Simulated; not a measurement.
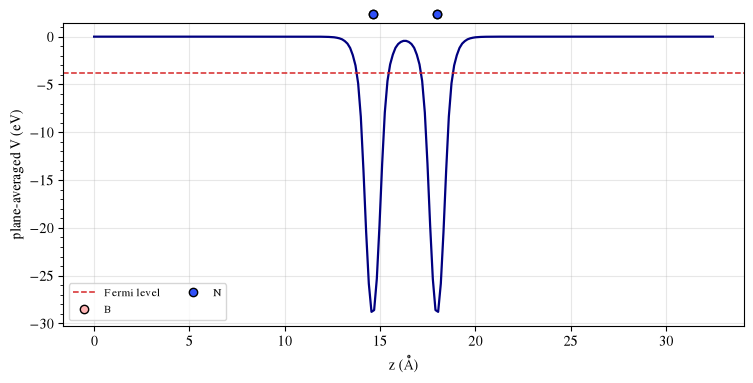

The picture shows: BN (slab). Plane average of the electrostatic potential (local pseudopotential plus Hartree) felt by an electron across the slab. Circles mark the heights of the atoms.

All numbers below come from DFT PBE+D3(BJ), scalar-relativistic, plane waves, PAW.

```xyz
4
Lattice="2.5088 0.0000 0.0000 -1.2544 2.1727 0.0000 0.0000 0.0000 32.6000" Properties=species:S:1:pos:R:3 pbc="T T T"
B     0.0000    0.0000   14.6139
N     1.2544    0.7242   14.6129
B     0.0000    0.0000   17.9861
N     0.0000    1.4484   17.9870
```

### How far above the Fermi level of the calculation is the vacuum level?

3.8 eV. The slab has a gap, so where the Fermi level lies in it, or at its edge, is a convention, and this isn't a work function in the metallic sense.

### How thick is the slab, and how wide the vacuum?

The outermost nuclei are 3.4 Å apart, in 2 atomic planes; the rest of the cell's height, 29.2 Å, is vacuum.

The PBE+D3(BJ) relaxation behind this (4 atoms in its input) took 18 s on one thread (processor not recorded). Launch command: `dft run input.yaml --threads 1 --pin off --max-ram 3072MiB --backend cpu --events-out ev --progress --plain --runs-dir out`. The program was a development build.
